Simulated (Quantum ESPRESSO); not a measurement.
Single-point calculation of AlN (part 1 of 2)

AlN (4 atoms in the cell), computed with Kohn-Sham DFT of a periodic cell, r2SCAN, SG15 PBE 1.2, no spin polarisation (Quantum ESPRESSO 7.5).

The structure derives from an entry of the Crystallography Open Database. The volume is scaled by 1.06.

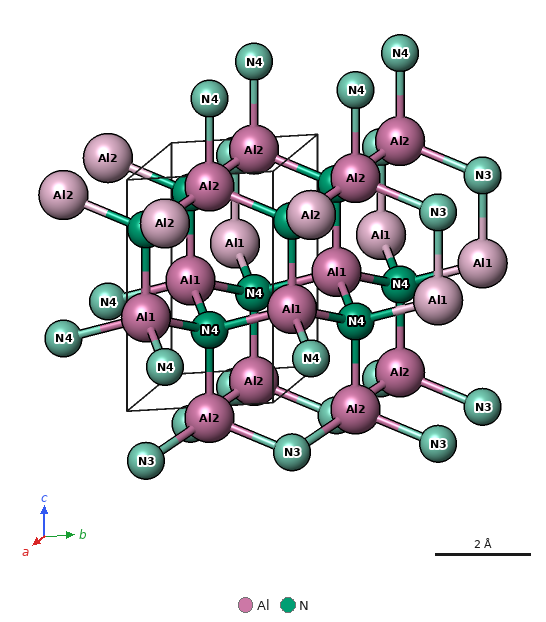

**Figure 1.** The structure as given in the input (ball-and-stick view of the cell of the calculation, repeated 2 × 2 × 1, seen slightly off an axis; neighbours outside the cell are drawn fainter; atoms are numbered from 1 in the order of the input). Near neighbours in the crystal (not all of them lie inside the picture): Al has 4 N at 1.93 Å; N has 4 Al at 1.93 Å.

Key numbers

- outcome: converged
- space group (tolerance 0.01 Å): P6₃mc (186)
- electrons treated: 32
- free energy: −4316.2250 eV
- Fermi energy: 9.778 eV
- gap on the k-point mesh: 4.18 eV
- pressure: −10.72 GPa
- hardware: 4 threads of Arm Neoverse V2, 24 GiB of memory available, shared host
- wall time: 80 s (CPU time 5.4 min)
- peak memory: 0.32 GiB

Notes

Further notes kept with the run: potentials made for another functional. Points of doubt noted for this run: coarse mesh; potentials made for another functional. The cell is under a tension of 10.7 GPa at this level, so it is not at its equilibrium volume.

Input file
```
&CONTROL
  calculation = 'scf'
  prefix = 'pwscf'
  outdir = './tmp'
  pseudo_dir = './pseudo'
  tstress = .true.
  disk_io = 'nowf'
/
&SYSTEM
  ibrav = 0
  nat = 4
  ntyp = 2
  ecutwfc = 88
  nbnd = 24
  input_dft = 'r2scan'
  occupations = 'smearing'
  smearing = 'fd'
  degauss = 0.00367493
  nosym = .true.
  nr1 = 36
  nr2 = 36
  nr3 = 60
/
&ELECTRONS
  conv_thr = 1d-08
  electron_maxstep = 120
  mixing_beta = 0.5
/
ATOMIC_SPECIES
Al    26.9815 Al_ONCV_PBE-1.2.upf
N     14.0070 N_ONCV_PBE-1.2.upf
CELL_PARAMETERS angstrom
   3.1740547162    0.0000000000    0.0000000000
  -1.5870273581    2.7488120173    0.0000000000
   0.0000000000    0.0000000000    5.0786914685
ATOMIC_POSITIONS crystal
Al     0.6666666667    0.3333333333    0.5000000000
Al     0.3333333333    0.6666666667    0.0000000000
N      0.6666666667    0.3333333333    0.8800000000
N      0.3333333333    0.6666666667    0.3800000000
K_POINTS automatic
6 6 3 0 0 0
```

Launched with:
```bash
OMP_NUM_THREADS=1 mpirun -n 4 pw.x -nk 2 -in pw.in > pw.out
```

What the program printed
```
This program is part of the open-source Quantum ESPRESSO suite
     for quantum simulation of materials; please cite
         "P. Giannozzi et al., J. Phys.:Condens. Matter 21 395502 (2009);
         "P. Giannozzi et al., J. Phys.:Condens. Matter 29 465901 (2017);
         "P. Giannozzi et al., J. Chem. Phys. 152 154105 (2020);
          URL
     in publications or presentations arising from this work. More details at

     IMPORTANT: XC functional enforced from input :
     Exchange-correlation= R2SCAN
                           (   0   0   0   0   0 497 498)
     Any further DFT definition will be discarded
     Please, verify this is what you really want

     K-points division:     npool     =       2
     Subspace diagonalization in iterative solution of the eigenvalue problem:
     a serial algorithm will be used

     --------------------
     sticks:   dense  smooth     PW     G-vecs:    dense   smooth      PW
     Min         429     429    132                16615    16615    2877
     Max         430     430    133                16616    16616    2878
     Sum         859     859    265                33231    33231    5755

     Using Slab Decomposition

     bravais-lattice index     =            0
     lattice parameter (alat)  =       5.9981  a.u.
     unit-cell volume          =     299.0253 (a.u.)^3
     number of atoms/cell      =            4
     number of atomic types    =            2
     number of electrons       =        32.00
     number of Kohn-Sham states=           24
     kinetic-energy cutoff     =      88.0000  Ry
     charge density cutoff     =     352.0000  Ry
     scf convergence threshold =      1.0E-08
     mixing beta               =       0.5000
     number of iterations used =            8  plain     mixing
     Exchange-correlation= R2SCAN
                           (   0   0   0   0   0 497 498)

     celldm(1)=   5.998094  celldm(2)=   0.000000  celldm(3)=   0.000000
     celldm(4)=   0.000000  celldm(5)=   0.000000  celldm(6)=   0.000000

     crystal axes: (cart. coord. in units of alat)
               a(1) = (   1.000000   0.000000   0.000000 )
               a(2) = (  -0.500000   0.866025   0.000000 )
               a(3) = (   0.000000   0.000000   1.600064 )

     reciprocal axes: (cart. coord. in units 2 pi/alat)
               b(1) = (  1.000000  0.577350 -0.000000 )
               b(2) = (  0.000000  1.154701  0.000000 )
               b(3) = (  0.000000 -0.000000  0.624975 )

     PseudoPot. # 1 for Al read from file:
     Al_ONCV_PBE-1.2.upf
     Pseudo is Norm-conserving, Zval = 11.0
     Generated using ONCVPSP code by D. R. Hamann
     Using radial grid of  602 points,  4 beta functions with:
                l(1) =   0
                l(2) =   0
                l(3) =   1
                l(4) =   1

     PseudoPot. # 2 for N  read from file:
     N_ONCV_PBE-1.2.upf
     Pseudo is Norm-conserving, Zval =  5.0
     Generated using ONCVPSP code by D. R. Hamann
     Using radial grid of  602 points,  4 beta functions with:
                l(1) =   0
                l(2) =   0
                l(3) =   1
                l(4) =   1

     atomic species   valence    mass     pseudopotential
     Al               11.00    26.98150     Al( 1.00)
     N                 5.00    14.00700     N ( 1.00)

     No symmetry found

   Cartesian axes

     site n.     atom                  positions (alat units)
         1        Al     tau(   1) = (   0.5000000   0.2886751   0.8000321  )
         2        Al     tau(   2) = (  -0.0000000   0.5773503   0.0000000  )
         3        N      tau(   3) = (   0.5000000   0.2886751   1.4080565  )
         4        N      tau(   4) = (  -0.0000000   0.5773503   0.6080244  )

     number of k points=    56  Fermi-Dirac smearing, width (Ry)=  0.0037
                       cart. coord. in units 2pi/alat
        k(    1) = (   0.0000000   0.0000000   0.0000000), wk =   0.0185185
        k(    2) = (   0.0000000   0.0000000   0.2083250), wk =   0.0370370
        k(    3) = (   0.0000000   0.1924501   0.0000000), wk =   0.0370370
        k(    4) = (   0.0000000   0.1924501   0.2083250), wk =   0.0370370
        k(    5) = (   0.0000000   0.1924501  -0.2083250), wk =   0.0370370
        k(    6) = (   0.0000000   0.3849002   0.0000000), wk =   0.0370370
        k(    7) = (   0.0000000   0.3849002   0.2083250), wk =   0.0370370
        k(    8) = (   0.0000000   0.3849002  -0.2083250), wk =   0.0370370
        k(    9) = (   0.0000000  -0.5773503   0.0000000), wk =   0.0185185
        k(   10) = (   0.0000000  -0.5773503   0.2083250), wk =   0.0370370
        k(   11) = (   0.1666667   0.0962250   0.0000000), wk =   0.0370370
        k(   12) = (   0.1666667   0.0962250   0.2083250), wk =   0.0370370
        k(   13) = (   0.1666667   0.0962250  -0.2083250), wk =   0.0370370
        k(   14) = (   0.1666667   0.2886751   0.0000000), wk =   0.0370370
        k(   15) = (   0.1666667   0.2886751   0.2083250), wk =   0.0370370
        k(   16) = (   0.1666667   0.2886751  -0.2083250), wk =   0.0370370
        k(   17) = (   0.1666667   0.4811252   0.0000000), wk =   0.0370370
        k(   18) = (   0.1666667   0.4811252   0.2083250), wk =   0.0370370
        k(   19) = (   0.1666667   0.4811252  -0.2083250), wk =   0.0370370
        k(   20) = (   0.1666667  -0.4811252   0.0000000), wk =   0.0370370
        k(   21) = (   0.1666667  -0.4811252   0.2083250), wk =   0.0370370
        k(   22) = (   0.1666667  -0.4811252  -0.2083250), wk =   0.0370370
        k(   23) = (   0.1666667  -0.2886751   0.0000000), wk =   0.0370370
        k(   24) = (   0.1666667  -0.2886751   0.2083250), wk =   0.0370370
        k(   25) = (   0.1666667  -0.2886751  -0.2083250), wk =   0.0370370
        k(   26) = (   0.1666667  -0.0962250   0.0000000), wk =   0.0370370
        k(   27) = (   0.1666667  -0.0962250   0.2083250), wk =   0.0370370
        k(   28) = (   0.1666667  -0.0962250  -0.2083250), wk =   0.0370370
        k(   29) = (   0.3333333   0.1924501   0.0000000), wk =   0.0370370
        k(   30) = (   0.3333333   0.1924501   0.2083250), wk =   0.0370370
        k(   31) = (   0.3333333   0.1924501  -0.2083250), wk =   0.0370370
        k(   32) = (   0.3333333   0.3849002   0.0000000), wk =   0.0370370
        k(   33) = (   0.3333333   0.3849002   0.2083250), wk =   0.0370370
        k(   34) = (   0.3333333   0.3849002  -0.2083250), wk =   0.0370370
        k(   35) = (   0.3333333   0.5773503   0.0000000), wk =   0.0370370
        k(   36) = (   0.3333333   0.5773503   0.2083250), wk =   0.0370370
        k(   37) = (   0.3333333   0.5773503  -0.2083250), wk =   0.0370370
        k(   38) = (   0.3333333  -0.3849002   0.0000000), wk =   0.0370370
        k(   39) = (   0.3333333  -0.3849002   0.2083250), wk =   0.0370370
        k(   40) = (   0.3333333  -0.3849002  -0.2083250), wk =   0.0370370
        k(   41) = (   0.3333333  -0.1924501   0.0000000), wk =   0.0370370
        k(   42) = (   0.3333333  -0.1924501   0.2083250), wk =   0.0370370
        k(   43) = (   0.3333333  -0.1924501  -0.2083250), wk =   0.0370370
        k(   44) = (   0.3333333   0.0000000   0.0000000), wk =   0.0370370
        k(   45) = (   0.3333333   0.0000000   0.2083250), wk =   0.0370370
        k(   46) = (   0.3333333   0.0000000  -0.2083250), wk =   0.0370370
        k(   47) = (  -0.5000000  -0.2886751   0.0000000), wk =   0.0185185
        k(   48) = (  -0.5000000  -0.2886751   0.2083250), wk =   0.0370370
        k(   49) = (  -0.5000000  -0.0962250   0.0000000), wk =   0.0370370
        k(   50) = (  -0.5000000  -0.0962250   0.2083250), wk =   0.0370370
        k(   51) = (  -0.5000000  -0.0962250  -0.2083250), wk =   0.0370370
        k(   52) = (  -0.5000000   0.0962250   0.0000000), wk =   0.0370370
        k(   53) = (  -0.5000000   0.0962250   0.2083250), wk =   0.0370370
        k(   54) = (  -0.5000000   0.0962250  -0.2083250), wk =   0.0370370
        k(   55) = (  -0.5000000  -0.8660254   0.0000000), wk =   0.0185185
        k(   56) = (  -0.5000000  -0.8660254   0.2083250), wk =   0.0370370

     Dense  grid:    33231 G-vectors     FFT dimensions: (  36,  36,  60)

     WARNING: libxc functional with ID  497 depends
      on external parameters: check the user_guide of
      QE if you need to modify them or to check their
      default values.

     WARNING: libxc functional with ID  498 depends
      on external parameters: check the user_guide of
      QE if you need to modify them or to check their
      default values.

     Initial potential from superposition of free atoms

     starting charge      31.8318, renormalised to      32.0000
     Starting wfcs are random

     Self-consistent Calculation

     iteration #  1     ecut=    88.00 Ry     beta= 0.50
     Davidson diagonalization with overlap
     ethr =  1.00E-02,  avg # of iterations =  9.1

     total energy              =    -316.92972615 Ry
     estimated scf accuracy    <      79.82334021 Ry

     iteration #  2     ecut=    88.00 Ry     beta= 0.50
     Davidson diagonalization with overlap
     ethr =  1.00E-02,  avg # of iterations =  1.0

     total energy              =    -317.21211141 Ry
     estimated scf accuracy    <      15.67090592 Ry

     iteration #  3     ecut=    88.00 Ry     beta= 0.50
     Davidson diagonalization with overlap
     ethr =  1.00E-02,  avg # of iterations =  1.0

     total energy              =    -317.23122362 Ry
     estimated scf accuracy    <       0.55401570 Ry

     iteration #  4     ecut=    88.00 Ry     beta= 0.50
     Davidson diagonalization with overlap
     ethr =  1.73E-03,  avg # of iterations =  1.0

     total energy              =    -317.23653999 Ry
     estimated scf accuracy    <       0.00349387 Ry

     iteration #  5     ecut=    88.00 Ry     beta= 0.50
     Davidson diagonalization with overlap
     ethr =  1.09E-05,  avg # of iterations =  5.0

     total energy              =    -317.23667991 Ry
     estimated scf accuracy    <       0.00017840 Ry

     iteration #  6     ecut=    88.00 Ry     beta= 0.50
     Davidson diagonalization with overlap
     ethr =  5.57E-07,  avg # of iterations =  2.2

     total energy              =    -317.23668679 Ry
     estimated scf accuracy    <       0.00006694 Ry

     iteration #  7     ecut=    88.00 Ry     beta= 0.50
     Davidson diagonalization with overlap
     ethr =  2.09E-07,  avg # of iterations =  1.0

     total energy              =    -317.23668761 Ry
     estimated scf accuracy    <       0.00004468 Ry

     iteration #  8     ecut=    88.00 Ry     beta= 0.50
     Davidson diagonalization with overlap
     ethr =  1.40E-07,  avg # of iterations =  1.0

     total energy              =    -317.23668819 Ry
     estimated scf accuracy    <       0.00000014 Ry

     iteration #  9     ecut=    88.00 Ry     beta= 0.50
     Davidson diagonalization with overlap
     ethr =  4.43E-10,  avg # of iterations =  2.0

     total energy              =    -317.23668821 Ry
     estimated scf accuracy    <       0.00000010 Ry

     iteration # 10     ecut=    88.00 Ry     beta= 0.50
     Davidson diagonalization with overlap
     ethr =  3.05E-10,  avg # of iterations =  1.0

     total energy              =    -317.23668821 Ry
     estimated scf accuracy    <       0.00000001 Ry

     iteration # 11     ecut=    88.00 Ry     beta= 0.50
     Davidson diagonalization with overlap
     ethr =  3.31E-11,  avg # of iterations =  1.0

     End of self-consistent calculation

          k = 0.0000 0.0000 0.0000 (  4127 PWs)   bands (ev):

   -95.9045 -95.9037 -55.1010 -55.0922 -55.0799 -55.0799 -55.0783 -55.0783
    -7.1756  -5.2518   2.7555   7.7299   7.7299   8.3699   8.3699   8.5489
    12.7308  15.4554  19.6087  20.2705  20.2705  22.2523  22.2524  22.2634

          k = 0.0000 0.0000 0.2083 (  4132 PWs)   bands (ev):

   -95.9043 -95.9039 -55.0988 -55.0944 -55.0795 -55.0795 -55.0787 -55.0787
    -6.7901  -5.8556   3.9992   6.6614   7.8831   7.8831   8.2031   8.2031
    14.2601  15.5254  19.1805  20.2653  20.2756  20.2756  21.1433  21.1433

          k = 0.0000 0.1925 0.0000 (  4145 PWs)   bands (ev):

   -95.9043 -95.9037 -55.1004 -55.0926 -55.0813 -55.0804 -55.0799 -55.0786
    -6.8548  -5.0847   3.1606   6.3454   7.0696   7.3509   8.2902   8.3811
    14.0999  16.5806  18.2407  18.8092  21.2097  21.4010  21.4784  21.8765

          k = 0.0000 0.1925 0.2083 (  4166 PWs)   bands (ev):

   -95.9042 -95.9038 -55.0985 -55.0946 -55.0809 -55.0802 -55.0799 -55.0791
    -6.4913  -5.6263   4.1369   5.9762   6.8576   7.5647   7.8043   8.0323
    14.9405  16.4054  17.9331  18.8035  20.5513  21.0455  21.3309  21.7525

          k = 0.0000 0.1925-0.2083 (  4166 PWs)   bands (ev):

   -95.9042 -95.9038 -55.0985 -55.0946 -55.0809 -55.0802 -55.0799 -55.0791
    -6.4913  -5.6263   4.1369   5.9762   6.8576   7.5647   7.8043   8.0323
    14.9405  16.4054  17.9331  18.8035  20.5513  21.0455  21.3309  21.7525

          k = 0.0000 0.3849 0.0000 (  4172 PWs)   bands (ev):

   -95.9040 -95.9036 -55.0987 -55.0936 -55.0842 -55.0829 -55.0813 -55.0793
    -6.0432  -4.7938   4.1554   4.3049   5.2900   6.7750   7.7151   8.0368
    15.2000  15.7564  16.7740  19.3414  20.4604  20.8126  21.1085  23.5200

          k = 0.0000 0.3849 0.2083 (  4158 PWs)   bands (ev):

   -95.9039 -95.9037 -55.0977 -55.0952 -55.0836 -55.0830 -55.0808 -55.0798
    -5.7608  -5.1388   3.6842   4.3379   6.1265   7.0491   7.6663   7.6733
    14.5464  15.4757  17.9725  19.0854  20.2288  21.1131  21.3916  22.9998

          k = 0.0000 0.3849-0.2083 (  4158 PWs)   bands (ev):

   -95.9039 -95.9037 -55.0977 -55.0952 -55.0836 -55.0830 -55.0808 -55.0798
    -5.7608  -5.1388   3.6842   4.3379   6.1265   7.0491   7.6663   7.6733
    14.5464  15.4757  17.9725  19.0854  20.2288  21.1131  21.3916  22.9997

          k = 0.0000-0.5774 0.0000 (  4160 PWs)   bands (ev):

   -95.9038 -95.9036 -55.0975 -55.0946 -55.0856 -55.0845 -55.0818 -55.0796
    -5.4154  -4.7891   3.2697   4.4873   5.3102   6.5336   6.8729   7.8997
    14.8578  14.8838  16.9677  19.3471  19.9864  21.0846  21.9732  24.2977

          k = 0.0000-0.5774 0.2083 (  4166 PWs)   bands (ev):
```
